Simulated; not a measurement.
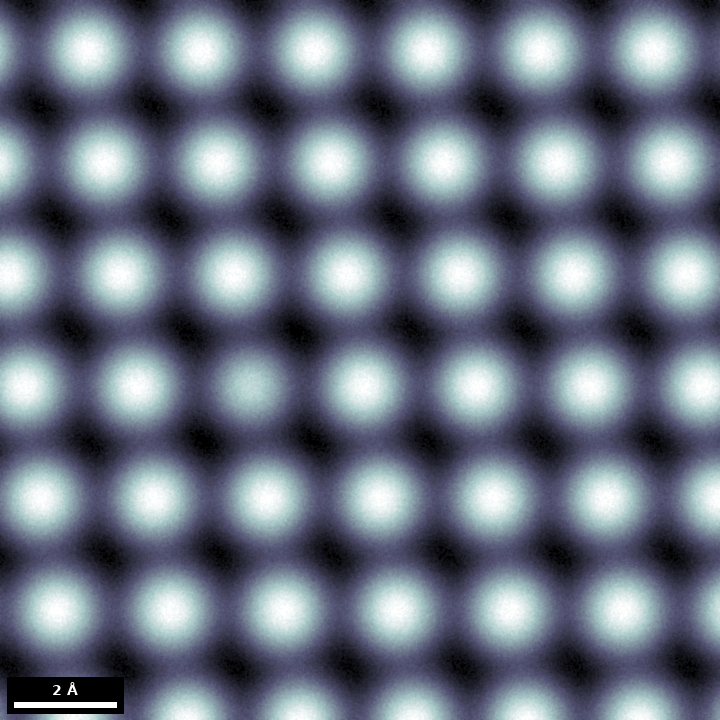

HAADF-like image of TaP (I4_1/amd, No. 141) along [201]. Simulated incoherent Z contrast: every atom adds Z^1.7 spread by a probe of 1.30 Å full width; channelling and multiple scattering are left out. The display is stretched by a gamma of 0.65; percentages refer to the linear signal. Shot noise was added.

The sample is 2 repeats (26.4 Å) thick. One point defect was put into the perfect crystal, without relaxing the atoms around it. Brightness is counted from the darkest point of the image. Host structure: the input geometry of a calculation.

Q: Where is the defect (in Å from the left and the top edge), and what does its contrast suggest?

A: At about 5 Å from the left and 8 Å from the top. The column is dimmer, which points to a vacancy or a lighter atom. The column holds 8 atoms (Ta + P) through the sample, and one Ta atom is missing, so its peak drops to about 75 % of that of its equals.

The run behind this (4 atoms in its input) needed 3.9 s of wall time on 2 threads of Arm Neoverse V2. The host was shared with other jobs. The program was a development build.
